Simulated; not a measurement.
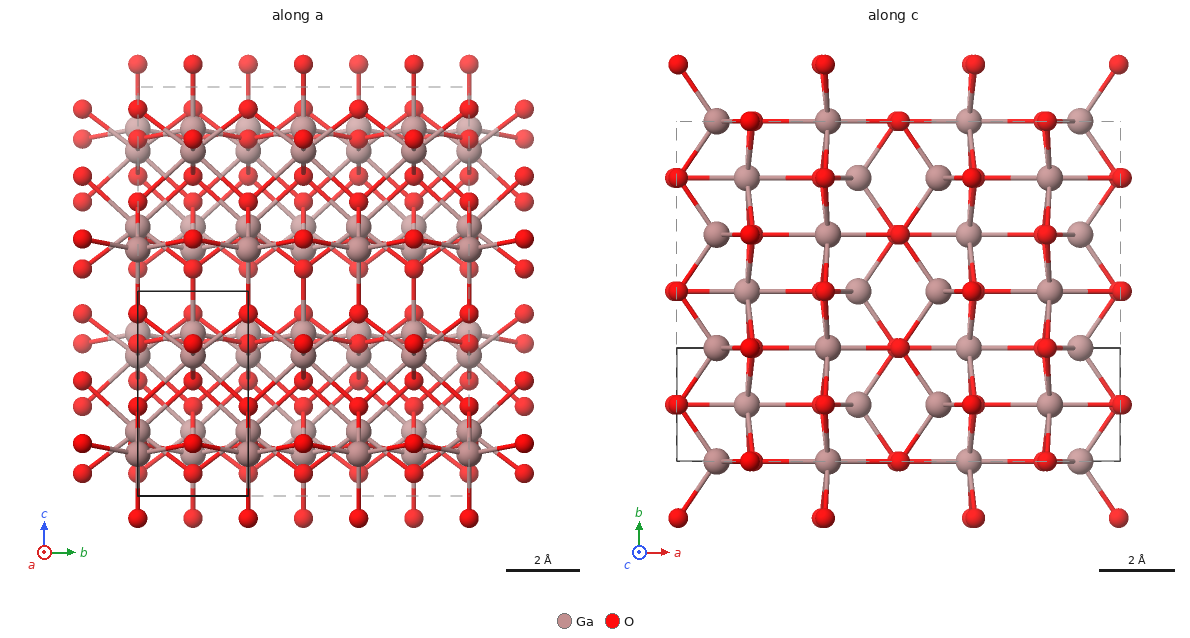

Crystal structure, ball-and-stick style, seen along the a axis and along the c axis. The solid frame is a single conventional unit cell within a 1×3×2 block. Some atoms of the next cells are drawn as well.

Ga$_{2}$O$_{3}$, space group C2/m (No. 12), a = 12.28 Å, b = 3.05 Å, c = 5.81 Å, α = 90.00°, β = 103.71°, γ = 90.00°.

Computational set-up: DFT PBEsol, scalar-relativistic, plane waves, PAW, plane-wave cutoff 420 eV, k-points about 0.21 Å⁻¹ apart, Gaussian smearing of 0.01 eV, no spin polarisation.

Predict the gap.

A semiconductor at this level, with a gap of 2.22 eV.

State the hydrostatic pressure.

The computed pressure is 0.0 GPa, close to zero.

The initial geometry was a structure listed in the Materials Project. Earlier steps of the study, as a rule a relaxation of our own, may have changed the cell and positions, so they can lie some per cent off the listed ones. An electronic-structure calculation with the program was run on it.

Run time: a run of the calculation behind this (10 atoms in its input) needed 80 s on 4 threads of Intel Xeon at 2.5 GHz (Skylake/Cascade Lake), with a peak memory of 0.94 GiB. The host was shared, so the time is rough. The program was a development build.
